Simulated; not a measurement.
# Phonon calculation, with input and output: SiO$_{2}$ (part 1 of 2)

The run: phonon calculation of SiO$_{2}$ (P6₃22, 12 atoms in the cell). Method and program: DFT LDA, scalar-relativistic, plane waves, PAW, no spin polarisation.

The structure derives from a Materials Project entry. It belongs to a series of runs on one base structure; here: phonon dispersion, density of states and thermodynamics.

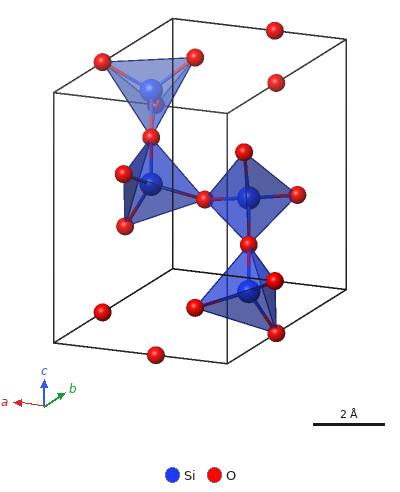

Figure 1. The input geometry (polyhedral view of the cell of the calculation, seen at an oblique angle; polyhedra are completed across the faces of the cell). An atom can appear more than once, as a periodic image.

### Summary

| quantity | value |
| --- | --- |
| outcome | converged |
| space group (tolerance 0.01 Å) | P6₃22 (182) |
| electrons treated | 64 |
| free energy | −6890.6776 eV |
| Fermi energy | 0.493 eV |
| gap on the k-point mesh | 5.42 eV |
| ε∞ (xx, yy, zz) | 2.18, 2.18, 2.19 |
| Born charges (mean of the diagonal) | all 4 Si atoms (3.38 e); O10, O11 (−1.74 e); O5, O6, O7, O8, O9, O12 (−1.67 e) |
| hardware | 4 threads of Intel Xeon @ 2.50GHz (Skylake/Cascade Lake), 189 GiB of memory available, shared host |
| wall time | 27 min (CPU time 1.6 h) |
| peak memory | 2.7 GiB |

### Input
```yaml
crystal:
  lattice:
    - [5.0120156397, 0.0, 0.0]
    - [-2.5060078198, 4.3405328682, 0.0]
    - [0.0, 0.0, 8.5396818862]
  atoms:
    - { symbol: Si, position: [0.6666666667, 0.3333333333, 0.9370347253] }
    - { symbol: Si, position: [0.6666666667, 0.3333333333, 0.5629652747] }
    - { symbol: Si, position: [0.3333333333, 0.6666666667, 0.0629652747] }
    - { symbol: Si, position: [0.3333333333, 0.6666666667, 0.4370347253] }
    - { symbol: O, position: [0.0, 0.4114579425, 0.0] }
    - { symbol: O, position: [0.4114579425, 0.4114579425, 0.5] }
    - { symbol: O, position: [0.5885420575, 0.0, 0.5] }
    - { symbol: O, position: [0.5885420575, 0.5885420575, 0.0] }
    - { symbol: O, position: [0.0, 0.5885420575, 0.5] }
    - { symbol: O, position: [0.6666666667, 0.3333333333, 0.75] }
    - { symbol: O, position: [0.3333333333, 0.6666666667, 0.25] }
    - { symbol: O, position: [0.4114579425, 0.0, 0.0] }
basis:
  ecutwfc: 420
kpoints:
  mp_grid: { grid: [6, 6, 4] }
hamiltonian:
  xc: lda
scf:
  occupations: { method: fixed }
output:
  eigenvalues: true
phonons:
  method: dfpt
  dielectric: true
  rigid_motions: translations
  qmesh: [3, 3, 1]
  temperatures: { t_max: 1000, t_step: 100 }
  qpath:
    path:
      - [[0.0, 0.0, 0.0], [0.5, 0.0, 0.0], [0.33333333, 0.33333333, 0.0], [0.0, 0.0, 0.0], [0.0, 0.0, 0.5], [0.5, 0.0, 0.5], [0.33333333, 0.33333333, 0.5], [0.0, 0.0, 0.5]]
      - [[0.5, 0.0, 0.5], [0.5, 0.0, 0.0]]
      - [[0.33333333, 0.33333333, 0.5], [0.33333333, 0.33333333, 0.0]]
    npoints: 8
```

Command:
```bash
dft run input.yaml --threads 4 --pin off --max-ram 12288MiB --backend cpu --events-out ev --progress --plain --runs-dir out
```

### Log
```
Warning: phonons: the dynamical matrix that this run interpolates holds no multipole term above the dipole-dipole one, and a site of this crystal is no centre of inversion, so its interpolated transverse optical and acoustic branches and sound speeds can stay off near Gamma, and the density of states and the thermodynamics with them. What a run solves at a wave vector of phonons.qpoints, Gamma apart, where the deck admits one, is free of this, and under fd what a larger phonons.supercell samples
Engine: dft, x86_64-unknown-linux-gnu
Pseudopotentials: kind: paw
Pseudopotential: Si, paw, valence charge 4, recommended cutoff 420 eV (normal), Si.paw
Pseudopotential: O, paw, valence charge 6, recommended cutoff 420 eV (normal), O.paw
Functional definition: SPW92
  exchange = slater_x
  correlation = pw_c
Crystal: 12 atoms, lattice volume = 185.779 Å³
Basis set: ecut = 420 eV, 3671 PW (Γ), exchange–correlation on 72×72×120 points (8 copies of the dense FFT grid, shifted against one another)
Bands: 44, of which v1, the nominal top of the filled ones, is band 32 counted from 1 (31 counted from 0)
Symmetry: 12 space group operations
k-points: 76 of 144 (irreducible under 1 space group operation, time reversal used)
Non-local potential: Si, projectors of the file, l = 0: 2, l = 1: 2, l = 2: 2
Non-local potential: O, projectors of the file, l = 0: 2, l = 1: 2, l = 2: 1
PAW form: soft (Blöchl's): semilocal exchange-correlation on the pseudo side does not see the compensation charge
PAW frozen core: Si, regenerated for the run's functional, and the local potential with it (the file was generated under x = pbe(κ = 0.804, μ = 0.2195149727645171), c = pbe(β = 0.06672455060314922))
PAW frozen core: O, regenerated for the run's functional, and the local potential with it (the file was generated under x = pbe(κ = 0.804, μ = 0.2195149727645171), c = pbe(β = 0.06672455060314922))
PAW one-centre angular grid: Si, 110 points (default); XC on 64 Gauss nodes
PAW one-centre angular grid: O, 110 points (default); XC on 64 Gauss nodes
Initial density: superposition of atomic densities (neutral atoms: chi_scale 0, normalization atom), corrected by the library's trained network
Initial wavefunctions: pseudopotential atomic-orbital guess
Functional: x = slater, c = lda
SCF iter   1: F=—  HF=-6890.747747 eV  |F-HF|=—  |Δ(HF+E_count)|=         —  Δρ=1.20e-2  dr2=2.37e-1  ethr=1.77e-3  ⟨swp⟩=4.6  Hψ=14379  notcnv=0  defer=716
preconditioner: auto → Resta (q_TF=auto, 2.284 Å⁻¹)  ε∞=2.8  [insulator: Δε(μ)=5.238 eV  Ē_g=16.288 eV  n_scr=36 (ndim 8)  ℏωp=21.8 eV  f_vac=0.277  ε∞_Penn≈2.8]
SCF iter   2: F=—  HF=-6890.680134 eV  |F-HF|=—  |Δ(HF+E_count)|=   6.76e-2  Δρ=3.20e-3  dr2=5.87e-3  ethr=3.71e-4  ⟨swp⟩=2.2  Hψ=5946  notcnv=0  defer=760
SCF iter   3: F=—  HF=-6890.678358 eV  |F-HF|=—  |Δ(HF+E_count)|=   1.78e-3  Δρ=1.39e-3  dr2=1.92e-3  ethr=9.18e-6  ⟨swp⟩=3.0  Hψ=5443  notcnv=0  defer=760
SCF iter   4: F=—  HF=-6890.677849 eV  |F-HF|=—  |Δ(HF+E_count)|=   5.09e-4  Δρ=6.11e-4  dr2=3.99e-4  ethr=3.00e-6  ⟨swp⟩=1.0  Hψ=3031  notcnv=0  defer=760
SCF iter   5: F=—  HF=-6890.677726 eV  |F-HF|=—  |Δ(HF+E_count)|=   1.24e-4  Δρ=1.34e-4  dr2=2.32e-5  ethr=6.24e-7  ⟨swp⟩=1.0  Hψ=3031  notcnv=0  defer=731
SCF iter   6: F=—  HF=-6890.677728 eV  |F-HF|=—  |Δ(HF+E_count)|=   2.91e-6  Δρ=3.40e-5  dr2=1.65e-6  ethr=3.63e-8  ⟨swp⟩=2.2  Hψ=4684  notcnv=0  defer=465
SCF iter   7: F=—  HF=-6890.677633 eV  |F-HF|=—  |Δ(HF+E_count)|=   9.50e-5  Δρ=5.50e-6  dr2=4.17e-8  ethr=2.59e-9  ⟨swp⟩=2.0  Hψ=4945  notcnv=0  defer=365
SCF iter   8: F=—  HF=-6890.677633 eV  |F-HF|=—  |Δ(HF+E_count)|=   5.34e-8  Δρ=8.25e-7  dr2=1.34e-9  ethr=6.52e-11  ⟨swp⟩=2.2  Hψ=5126  notcnv=0  defer=365
SCF iter   9: F=-6890.677633 eV  HF=-6890.677633 eV  |F-HF|=1.64e-10  |Δ(HF+E_count)|=   4.35e-9  Δρ=2.12e-7  dr2=9.86e-11  ethr=1.00e-12  ⟨swp⟩=17.8  Hψ=24869  notcnv=0
SCF 1 converged in 9 iterations: F = -6890.677633 eV  dr2 = 9.86e-11
  greatest PAW one-centre occupation: 0.857 electrons in one spin orbital (limit 2), on the O atom at site 4 (counted from 0), in its partial waves of l = 0
DFPT response loops at Γ: preconditioner auto → none (the input reference at scf.mixing.eps_inf says where Resta's filter doesn't serve); β = 0.50; Broyden in place of MSR1
NSCF: frozen V_eff on 21 k-points
NSCF: frozen V_eff on 288 k-points
DFPT response loops at q = (0, 0.3333333333333333, 0) (fractional): mixed as the last ones told, above
NSCF: frozen V_eff on 288 k-points
DFPT response loops at q = (0.3333333333333333, 0.3333333333333333, 0) (fractional): mixed as the last ones told, above
SCF converged after 9 iterations
Free energy (F): -6890.677633 eV
Harris-Foulkes:  -6890.677633 eV  (|F-HF|=1.64e-10)
Internal energy: -6890.677633 eV  (E = F + TS)
E sigma→0 (E₀):  -6890.677633 eV
Fermi energy:    0.492550 eV
--- Per-component energies (eV) ---
  E_band       = -414.295337
  E_kinetic    = 1604.031934
  E_local      = -4905.701210  (includes V_loc(G=0)·N_el)
  E_nonlocal   = 502.589219
  E_hartree    = 1821.559390
  E_xc         = -802.718329
  E_vxc        = -939.330704  (∫ρ·V_xc dr)
  E_paw        = -3133.098667  (= ΣΔE_a)
  E_vpaw       = -319.025062  (= ΣTr[D̂ρ^β])
  E_aug_tail   = 0.021393  (compensation charges beyond the density's cutoff)
  E_ewald      = -1978.474058
  E_core_change = 1.112695  (= ΣΔE_core)
  E_smearing   = -0.000000  (= −TS)
  E_closure    = -0.000000  (closes the sum)
  Σ components = -6890.677633   (vs F -6890.677633, Δ=0.00e0)
--- Band table (eV; the first three rows and the last of 76) ---
  k-point 0: bands = ["-18.7878", "-18.3735", "-17.3142", "-16.6271", "-16.6096", "-16.6096", "-16.5973", "-16.5973", "-9.3049", "-8.0156", "-6.1343", "-5.3990", "-5.3715", "-5.3715", "-5.1871", "-5.1871", "-2.6641", "-2.1806", "-2.1806", "-1.8213", "-1.8213", "-1.5709", "-1.4798", "-1.4798", "-1.4327", "-1.4327", "-0.3938", "-0.3499", "-0.3499", "-0.3370", "0.4283", "0.4283", "5.9102", "8.2437", "8.5598", "9.2542", "9.7555", "9.7555", "10.3713", "10.4476", "10.4476", "10.7925", "12.1945", "12.1945"]
  k-point 1: bands = ["-18.7430", "-18.4594", "-17.1910", "-16.7148", "-16.6093", "-16.6063", "-16.6006", "-16.5976", "-9.1526", "-8.2665", "-5.9617", "-5.4682", "-5.4101", "-5.2844", "-5.2772", "-5.1419", "-2.5170", "-2.1724", "-2.1167", "-1.9129", "-1.8867", "-1.7458", "-1.4711", "-1.4549", "-1.4383", "-1.4314", "-0.3925", "-0.3826", "-0.3437", "-0.0507", "0.1584", "0.4925", "6.1278", "7.4952", "9.2878", "9.4492", "9.4744", "9.8979", "10.3084", "10.3130", "10.5400", "11.0625", "11.7380", "12.2181"]
  k-point 2: bands = ["-18.6191", "-18.6191", "-16.9377", "-16.9377", "-16.6055", "-16.6055", "-16.6014", "-16.6014", "-8.7512", "-8.7512", "-5.6709", "-5.6709", "-5.3750", "-5.3750", "-5.1804", "-5.1804", "-2.1440", "-2.1440", "-2.0741", "-2.0741", "-2.0079", "-2.0079", "-1.4499", "-1.4499", "-1.4370", "-1.4370", "-0.3616", "-0.3616", "-0.1722", "-0.1722", "0.3001", "0.3001", "6.7049", "6.7049", "9.5402", "9.5402", "9.8822", "9.8822", "10.0661", "10.0661", "10.9437", "10.9437", "11.9214", "11.9214"]
  k-point 75: bands = ["-18.1973", "-18.1973", "-17.4844", "-17.4844", "-16.6463", "-16.6463", "-16.6320", "-16.6320", "-7.9639", "-7.9639", "-6.3044", "-6.3044", "-4.9846", "-4.9846", "-4.8768", "-4.8768", "-2.5836", "-2.5836", "-2.3250", "-2.3250", "-1.9369", "-1.9369", "-1.7280", "-1.7280", "-1.2896", "-1.2896", "-0.6242", "-0.6242", "-0.2643", "-0.2643", "0.1110", "0.1110", "8.6182", "8.6182", "8.8746", "8.8746", "9.6782", "9.6782", "10.4299", "10.4299", "11.0620", "11.0620", "11.2215", "11.2215"]
```
